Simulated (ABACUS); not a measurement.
**Single-point calculation at one volume of an equation of state, with input and output: BaO (part 1 of 3)**

System: BaO (2 atoms in the cell).
Method: Kohn-Sham DFT of a periodic cell, PBE, SG15 ONCV 1.2 PBE, no spin polarisation (ABACUS 3.10.1).

The structure derives from an entry of the Crystallography Open Database. It belongs to a series of runs on one base structure; here: volume scaled by 1.06.

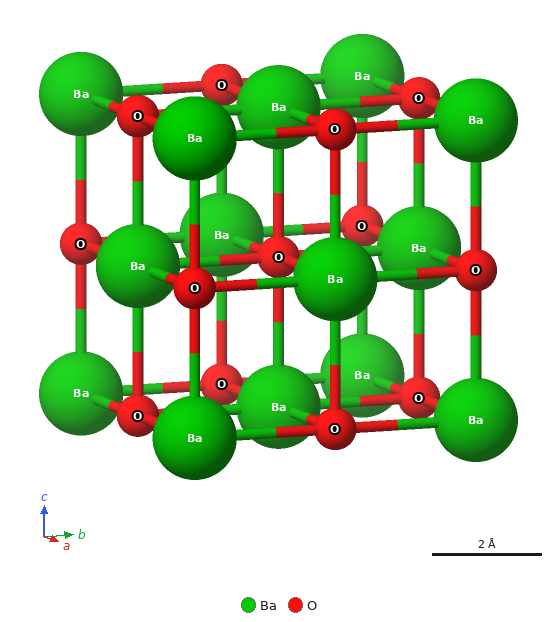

*The structure (ball-and-stick view of the cell 4 times as large as that of the calculation, set on its symmetry axes, seen slightly off an axis).*

Input:
```python
"""ABACUS run from a structure file: ASE reads it, the script writes STRU, KPT and INPUT."""
import re
import subprocess
import spglib
from ase import Atoms
from ase.io import read
from ase.units import Bohr

atoms = read("BaO.cif")
cell, frac, numbers = spglib.standardize_cell((atoms.cell[:], atoms.get_scaled_positions(), atoms.numbers), to_primitive=True, symprec=1e-4)
atoms = Atoms(numbers=numbers, cell=cell, scaled_positions=frac, pbc=True)  # the primitive cell
atoms = atoms[(-atoms.numbers).argsort(kind="stable")]  # ABACUS lists atoms element by element
pseudo = {'Ba': 'Ba_ONCV_PBE-1.2.upf', 'O': 'O_ONCV_PBE-1.2.upf'}
orbital = {'Ba': 'Ba_confined-atom_9au_4s3p3d1f.orb', 'O': 'O_confined-atom_6au_3s3p2d1f.orb'}
magmoms = None
kmesh = [7, 7, 7]
params = {
    'suffix': 'BaO',
    'calculation': 'scf',
    'basis_type': 'lcao',
    'pseudo_dir': './',
    'orbital_dir': './',
    'symmetry': 1,
    'dft_functional': 'pbe',
    'ecutwfc': 100,
    'pseudo_rcut': 10,
    'nspin': 1,
    'nbands': 12,
    'ks_solver': 'genelpa',
    'smearing_method': 'fd',
    'smearing_sigma': 0.00367493,
    'scf_thr': 1e-07,
    'scf_nmax': 100,
    'mixing_type': 'broyden',
    'mixing_beta': 0.7,
    'cal_force': 1,
    'cal_stress': 1,
    'out_mul': 1,
}

symbols = atoms.get_chemical_symbols()
elements = list(dict.fromkeys(symbols))
lines = ["ATOMIC_SPECIES"] + [f"{e} {atoms.get_masses()[symbols.index(e)]:.4f} {pseudo[e]}" for e in elements]
if orbital:
    lines += ["", "NUMERICAL_ORBITAL"] + [orbital[e] for e in elements]
lines += ["", "LATTICE_CONSTANT", f"{1 / Bohr:.10f}", "", "LATTICE_VECTORS"]
lines += [" ".join(f"{x:.10f}" for x in v) for v in atoms.cell]
lines += ["", "ATOMIC_POSITIONS", "Direct"]
for e in elements:
    lines += ["", e, "0.0", str(symbols.count(e))]
    for i, p in enumerate(atoms.get_scaled_positions(wrap=False)):
        if symbols[i] == e:
            mag = "" if magmoms is None else " mag " + " ".join(str(x) for x in (magmoms[i] if isinstance(magmoms[i], list) else [magmoms[i]]))
            lines.append(" ".join(f"{x:.10f}" for x in p) + " 1 1 1" + mag)
open("STRU", "w").write("\n".join(lines) + "\n")
open("KPT", "w").write("K_POINTS\n0\nGamma\n%d %d %d 0 0 0\n" % tuple(kmesh))
open("INPUT", "w").write("INPUT_PARAMETERS\n" + "".join(f"{k:<20s}{v}\n" for k, v in params.items()))

done = subprocess.run(['mpirun', '-np', '4', 'abacus'])
if done.returncode:
    raise SystemExit(done.returncode)
log = open("OUT.BaO/running_scf.log").read()
print("final energy (eV):", re.findall(r"FINAL_ETOT_IS (\S+)", log))
```

File BaO.cif:
```
data_BaO
_cell_length_a 5.60787052
_cell_length_b 5.60787052
_cell_length_c 5.60787052
_cell_angle_alpha 90.00000000
_cell_angle_beta 90.00000000
_cell_angle_gamma 90.00000000
_space_group_name_H-M_alt 'Fm-3m'
_space_group_name_Hall '-F 4 2 3'
_space_group_IT_number 225
loop_
_space_group_symop_operation_xyz
'x,y,z'
'-x,-y,-z'
'-y,x,z'
'y,-x,-z'
'-x,-y,z'
'x,y,-z'
'y,-x,z'
'-y,x,-z'
'x,-y,-z'
'-x,y,z'
'-y,-x,-z'
'y,x,z'
'-x,y,-z'
'x,-y,z'
'y,x,-z'
'-y,-x,z'
'z,x,y'
'-z,-x,-y'
'z,-y,x'
'-z,y,-x'
'z,-x,-y'
'-z,x,y'
'z,y,-x'
'-z,-y,x'
'-z,x,-y'
'z,-x,y'
'-z,-y,-x'
'z,y,x'
'-z,-x,y'
'z,x,-y'
'-z,y,x'
'z,-y,-x'
'y,z,x'
'-y,-z,-x'
'x,z,-y'
'-x,-z,y'
'-y,z,-x'
'y,-z,x'
'-x,z,y'
'x,-z,-y'
'-y,-z,x'
'y,z,-x'
'-x,-z,-y'
'x,z,y'
'y,-z,-x'
'-y,z,x'
'x,-z,y'
'-x,z,-y'
'x,y+1/2,z+1/2'
'-x,-y+1/2,-z+1/2'
'-y,x+1/2,z+1/2'
'y,-x+1/2,-z+1/2'
'-x,-y+1/2,z+1/2'
'x,y+1/2,-z+1/2'
'y,-x+1/2,z+1/2'
'-y,x+1/2,-z+1/2'
'x,-y+1/2,-z+1/2'
'-x,y+1/2,z+1/2'
'-y,-x+1/2,-z+1/2'
'y,x+1/2,z+1/2'
'-x,y+1/2,-z+1/2'
'x,-y+1/2,z+1/2'
'y,x+1/2,-z+1/2'
'-y,-x+1/2,z+1/2'
'z,x+1/2,y+1/2'
'-z,-x+1/2,-y+1/2'
'z,-y+1/2,x+1/2'
'-z,y+1/2,-x+1/2'
'z,-x+1/2,-y+1/2'
'-z,x+1/2,y+1/2'
'z,y+1/2,-x+1/2'
'-z,-y+1/2,x+1/2'
'-z,x+1/2,-y+1/2'
'z,-x+1/2,y+1/2'
'-z,-y+1/2,-x+1/2'
'z,y+1/2,x+1/2'
'-z,-x+1/2,y+1/2'
'z,x+1/2,-y+1/2'
'-z,y+1/2,x+1/2'
'z,-y+1/2,-x+1/2'
'y,z+1/2,x+1/2'
'-y,-z+1/2,-x+1/2'
'x,z+1/2,-y+1/2'
'-x,-z+1/2,y+1/2'
'-y,z+1/2,-x+1/2'
'y,-z+1/2,x+1/2'
'-x,z+1/2,y+1/2'
'x,-z+1/2,-y+1/2'
'-y,-z+1/2,x+1/2'
'y,z+1/2,-x+1/2'
'-x,-z+1/2,-y+1/2'
'x,z+1/2,y+1/2'
'y,-z+1/2,-x+1/2'
'-y,z+1/2,x+1/2'
'x,-z+1/2,y+1/2'
'-x,z+1/2,-y+1/2'
'x+1/2,y,z+1/2'
'-x+1/2,-y,-z+1/2'
'-y+1/2,x,z+1/2'
'y+1/2,-x,-z+1/2'
'-x+1/2,-y,z+1/2'
'x+1/2,y,-z+1/2'
'y+1/2,-x,z+1/2'
'-y+1/2,x,-z+1/2'
'x+1/2,-y,-z+1/2'
'-x+1/2,y,z+1/2'
'-y+1/2,-x,-z+1/2'
'y+1/2,x,z+1/2'
'-x+1/2,y,-z+1/2'
'x+1/2,-y,z+1/2'
'y+1/2,x,-z+1/2'
'-y+1/2,-x,z+1/2'
'z+1/2,x,y+1/2'
'-z+1/2,-x,-y+1/2'
'z+1/2,-y,x+1/2'
'-z+1/2,y,-x+1/2'
'z+1/2,-x,-y+1/2'
'-z+1/2,x,y+1/2'
'z+1/2,y,-x+1/2'
'-z+1/2,-y,x+1/2'
'-z+1/2,x,-y+1/2'
'z+1/2,-x,y+1/2'
'-z+1/2,-y,-x+1/2'
'z+1/2,y,x+1/2'
'-z+1/2,-x,y+1/2'
'z+1/2,x,-y+1/2'
'-z+1/2,y,x+1/2'
'z+1/2,-y,-x+1/2'
'y+1/2,z,x+1/2'
'-y+1/2,-z,-x+1/2'
'x+1/2,z,-y+1/2'
'-x+1/2,-z,y+1/2'
'-y+1/2,z,-x+1/2'
'y+1/2,-z,x+1/2'
'-x+1/2,z,y+1/2'
'x+1/2,-z,-y+1/2'
'-y+1/2,-z,x+1/2'
'y+1/2,z,-x+1/2'
'-x+1/2,-z,-y+1/2'
'x+1/2,z,y+1/2'
'y+1/2,-z,-x+1/2'
'-y+1/2,z,x+1/2'
'x+1/2,-z,y+1/2'
'-x+1/2,z,-y+1/2'
'x+1/2,y+1/2,z'
'-x+1/2,-y+1/2,-z'
'-y+1/2,x+1/2,z'
'y+1/2,-x+1/2,-z'
'-x+1/2,-y+1/2,z'
'x+1/2,y+1/2,-z'
'y+1/2,-x+1/2,z'
'-y+1/2,x+1/2,-z'
'x+1/2,-y+1/2,-z'
'-x+1/2,y+1/2,z'
'-y+1/2,-x+1/2,-z'
'y+1/2,x+1/2,z'
'-x+1/2,y+1/2,-z'
'x+1/2,-y+1/2,z'
'y+1/2,x+1/2,-z'
'-y+1/2,-x+1/2,z'
'z+1/2,x+1/2,y'
'-z+1/2,-x+1/2,-y'
'z+1/2,-y+1/2,x'
'-z+1/2,y+1/2,-x'
'z+1/2,-x+1/2,-y'
'-z+1/2,x+1/2,y'
'z+1/2,y+1/2,-x'
'-z+1/2,-y+1/2,x'
'-z+1/2,x+1/2,-y'
'z+1/2,-x+1/2,y'
'-z+1/2,-y+1/2,-x'
'z+1/2,y+1/2,x'
'-z+1/2,-x+1/2,y'
'z+1/2,x+1/2,-y'
'-z+1/2,y+1/2,x'
'z+1/2,-y+1/2,-x'
'y+1/2,z+1/2,x'
'-y+1/2,-z+1/2,-x'
'x+1/2,z+1/2,-y'
'-x+1/2,-z+1/2,y'
'-y+1/2,z+1/2,-x'
'y+1/2,-z+1/2,x'
'-x+1/2,z+1/2,y'
'x+1/2,-z+1/2,-y'
'-y+1/2,-z+1/2,x'
'y+1/2,z+1/2,-x'
'-x+1/2,-z+1/2,-y'
'x+1/2,z+1/2,y'
'y+1/2,-z+1/2,-x'
'-y+1/2,z+1/2,x'
'x+1/2,-z+1/2,y'
'-x+1/2,z+1/2,-y'
loop_
_atom_site_label
_atom_site_type_symbol
_atom_site_symmetry_multiplicity
_atom_site_Wyckoff_symbol
_atom_site_fract_x
_atom_site_fract_y
_atom_site_fract_z
_atom_site_occupancy
Ba1 Ba 4 a 0.0000000000 0.0000000000 0.0000000000 1
O1 O 4 b 0.5000000000 0.0000000000 0.0000000000 1
```

File INPUT:
```
INPUT_PARAMETERS
suffix              BaO
calculation         scf
basis_type          lcao
pseudo_dir          ./
orbital_dir         ./
symmetry            1
dft_functional      pbe
ecutwfc             100
pseudo_rcut         10
nspin               1
nbands              12
ks_solver           genelpa
smearing_method     fd
smearing_sigma      0.00367493
scf_thr             1e-07
scf_nmax            100
mixing_type         broyden
mixing_beta         0.7
cal_force           1
cal_stress          1
out_mul             1
```

File STRU:
```
ATOMIC_SPECIES
Ba 137.3270 Ba_ONCV_PBE-1.2.upf
O 15.9990 O_ONCV_PBE-1.2.upf

NUMERICAL_ORBITAL
Ba_confined-atom_9au_4s3p3d1f.orb
O_confined-atom_6au_3s3p2d1f.orb

LATTICE_CONSTANT
1.8897261258

LATTICE_VECTORS
0.0000000000 2.8039352600 2.8039352600
2.8039352600 0.0000000000 2.8039352600
2.8039352600 2.8039352600 0.0000000000

ATOMIC_POSITIONS
Direct

Ba
0.0
1
0.0000000000 0.0000000000 -0.0000000000 1 1 1

O
0.0
1
0.5000000000 0.5000000000 0.5000000000 1 1 1
```

File KPT:
```
K_POINTS
0
Gamma
7 7 7 0 0 0
```

Run as:
```bash
OMP_NUM_THREADS=1 python run_abacus.py > log
```

What the program printed:
```
ABACUS v3.10.1

               Atomic-orbital Based Ab-initio Computation at UStc

 ------------------------------------------------------------------------------------

 READING GENERAL INFORMATION
                           global_out_dir = OUT.BaO/
                           global_in_card = INPUT
                               pseudo_dir = ./
                              orbital_dir = ./
                                    DSIZE = 4
                                    GSIZE = 1

 READING UNITCELL INFORMATION
                                    ntype = 2
                  lattice constant (Bohr) = 1.88973
              lattice constant (Angstrom) = 1

 READING ATOM TYPE 1
                               atom label = Ba
                      L=0, number of zeta = 4
                      L=1, number of zeta = 3
                      L=2, number of zeta = 3
                      L=3, number of zeta = 1
             number of atom for this type = 1

 READING ATOM TYPE 2
                               atom label = O
                      L=0, number of zeta = 3
                      L=1, number of zeta = 3
                      L=2, number of zeta = 2
                      L=3, number of zeta = 1
             number of atom for this type = 1

                        TOTAL ATOM NUMBER = 2
DIRECT COORDINATES
    atom                   x                   y                   z     mag                  vx                  vy                  vz
taud_Ba1            0.0000000000        0.0000000000        0.0000000000  0.0000        0.0000000000        0.0000000000        0.0000000000
taud_O1            0.5000000000        0.5000000000        0.5000000000  0.0000        0.0000000000        0.0000000000        0.0000000000

                          Volume (Bohr^3) = 297.53
                             Volume (A^3) = 44.0893

 Lattice vectors: (Cartesian coordinate: in unit of a_0)
                   +0            +2.80394            +2.80394
             +2.80394                  +0            +2.80394
             +2.80394            +2.80394                  +0
 Reciprocal vectors: (Cartesian coordinate: in unit of 2 pi/a_0)
            -0.178321           +0.178321           +0.178321
            +0.178321           -0.178321           +0.178321
            +0.178321           +0.178321           -0.178321
 The esolver type has been set to : ksdft_lcao

                PAO radial cut off (Bohr) = 10

 Read in pseudopotential file is Ba_ONCV_PBE-1.2.upf
                     pseudopotential type = NC
          exchange-correlation functional = PBE
                 nonlocal core correction = 0
                        valence electrons = 10
                                     lmax = 3
                           number of zeta = 0
                     number of projectors = 8
                           L of projector = 0
                           L of projector = 0
                           L of projector = 1
                           L of projector = 1
                           L of projector = 2
                           L of projector = 2
                           L of projector = 3
                           L of projector = 3
                PAO radial cut off (Bohr) = 10

 Read in pseudopotential file is O_ONCV_PBE-1.2.upf
                     pseudopotential type = NC
          exchange-correlation functional = PBE
                 nonlocal core correction = 0
                        valence electrons = 6
                                     lmax = 1
                           number of zeta = 0
                     number of projectors = 4
                           L of projector = 0
                           L of projector = 0
                           L of projector = 1
                           L of projector = 1
     initial pseudo atomic orbital number = 0

 SETUP THE ELECTRONS NUMBER
            electron number of element Ba = 10
      total electron number of element Ba = 10
             electron number of element O = 6
       total electron number of element O = 6
            AUTOSET number of electrons:  = 16
                           occupied bands = 8
                                   NLOCAL = 64
                                   NBANDS = 12
                                   NBANDS = 12
                                   NLOCAL = 64

%%%%%%%%%%%%%%%%%%%%%%%%%%%%%%%%%%%%%%%%%%%%%%%%%%%%%%%%%%%%%%%%%%%%%%%%%%%%%%%%%%%%%%%%%%%%%%%%%%%%%%%%%%
 Warning: the number of valence electrons in pseudopotential > 2 for Ba: [Xe] 6s2
 Pseudopotentials with additional electrons can yield (more) accurate outcomes, but may be less efficient.
 If you're confident that your chosen pseudopotential is appropriate, you can safely ignore this warning.
%%%%%%%%%%%%%%%%%%%%%%%%%%%%%%%%%%%%%%%%%%%%%%%%%%%%%%%%%%%%%%%%%%%%%%%%%%%%%%%%%%%%%%%%%%%%%%%%%%%%%%%%%%

 SETUP THE PLANE WAVE BASIS
 energy cutoff for charge/potential (unit:Ry) = 400
            fft grid for charge/potential = [ 48, 48, 48 ]
                        fft grid division = [ 4, 4, 4 ]
        big fft grid for charge/potential = [ 12, 12, 12 ]
                                     nbxx = 432
                                     nrxx = 27648

 SETUP PLANE WAVES FOR CHARGE/POTENTIAL
                    number of plane waves = 39957
                         number of sticks = 1531

 PARALLEL PW FOR CHARGE/POTENTIAL
     PROC   COLUMNS(POT)             PW
        1            383           9991
        2            382           9987
        3            383           9990
        4            383           9989
 --------------- sum -------------------
        4           1531          39957
                            number of |g| = 380
                                  max |g| = 35.9957
                                  min |g| = 0.0953949

----------- Double Check Mixing Parameters Begin ------------
mixing_type: broyden
mixing_beta: 0.7
mixing_gg0: 1
mixing_gg0_min: 0.1
mixing_ndim: 8
----------- Double Check Mixing Parameters End ------------

 LATTICE VECTORS: (CARTESIAN COORDINATE: IN UNIT OF A0)
                   +0            +2.80394            +2.80394
             +2.80394                  +0            +2.80394
             +2.80394            +2.80394                  +0
                       right hand lattice = 1
                                   NORM_A = 3.96536
                                   NORM_B = 3.96536
                                   NORM_C = 3.96536
                           ALPHA (DEGREE) = 60
                           BETA  (DEGREE) = 60
                           GAMMA (DEGREE) = 60

 The lattice vectors have been changed (STRU_SIMPLE.cif)

(for optimal symmetric configuration:)
                             BRAVAIS TYPE = 3
                     BRAVAIS LATTICE NAME = 03. Cubic F (face-centered)
                                    ibrav = 3
                                    IBRAV = 3
                                  BRAVAIS = FACE CENTERED CUBIC
                       LATTICE CONSTANT A = 5.60787
Original cell was already a primitive cell.
                        ROTATION MATRICES = 48
              PURE POINT GROUP OPERATIONS = 48
                   SPACE GROUP OPERATIONS = 48
                              POINT GROUP = O_h
               POINT GROUP IN SPACE GROUP = O_h

 SETUP K-POINTS
                                    nspin = 1
                   Input type of k points = Monkhorst-Pack(Gamma)
                                   nkstot = 343
                       right hand lattice = 1
(for reciprocal lattice: )
                             BRAVAIS TYPE = 2
                     BRAVAIS LATTICE NAME = 02. Cubic I (body-centered)
                                    ibrav = 2
                       right hand lattice = 1
(for k-lattice: )
                             BRAVAIS TYPE = 2
                     BRAVAIS LATTICE NAME = 02. Cubic I (body-centered)
                                    ibrav = 2
                       right hand lattice = 1
                        ROTATION MATRICES = 48
                               nkstot_ibz = 20
K-POINTS REDUCTION ACCORDING TO SYMMETRY
     IBZ    DIRECT_X    DIRECT_Y    DIRECT_Z  WEIGHT  ibz2bz
       1  0.00000000  0.00000000  0.00000000  0.0029       0
       2  0.14285714  0.14285714  0.14285714  0.0233       1
       3  0.28571429  0.28571429  0.28571429  0.0233       2
       4  0.42857143  0.42857143  0.42857143  0.0233       3
       5  0.14285714  0.14285714  0.00000000  0.0175       8
       6  0.28571429  0.14285714  0.28571429  0.0700       9
       7  0.42857143  0.28571429  0.42857143  0.0700      10
       8 -0.42857143  0.42857143  0.42857143  0.0700      11
       9  0.42857143  0.28571429  0.28571429  0.0700      12
      10  0.28571429  0.14285714  0.14285714  0.0350      13
      11  0.28571429  0.28571429  0.00000000  0.0175      16
      12  0.42857143  0.42857143  0.14285714  0.0700      17
      13 -0.28571429  0.42857143  0.42857143  0.0700      18
      14 -0.42857143  0.28571429  0.28571429  0.0350      19
      15  0.42857143  0.42857143  0.00000000  0.0175      24
      16 -0.14285714  0.42857143  0.42857143  0.0350      25
      17  0.42857143  0.28571429  0.14285714  0.0700      66
      18 -0.42857143  0.42857143  0.28571429  0.1399      67
      19 -0.42857143  0.42857143  0.14285714  0.0700      74
      20 -0.28571429  0.42857143  0.28571429  0.0700      75

                               nkstot now = 20
[... K-POINTS DIRECT COORDINATES: 20 rows ...]
```

Timing: the PBE equation of state behind this (2 atoms in its input) took 30 s (wall time) on 4 MPI ranks of AMD EPYC 7R43 (Zen 3). The host was shared, so the time is rough.
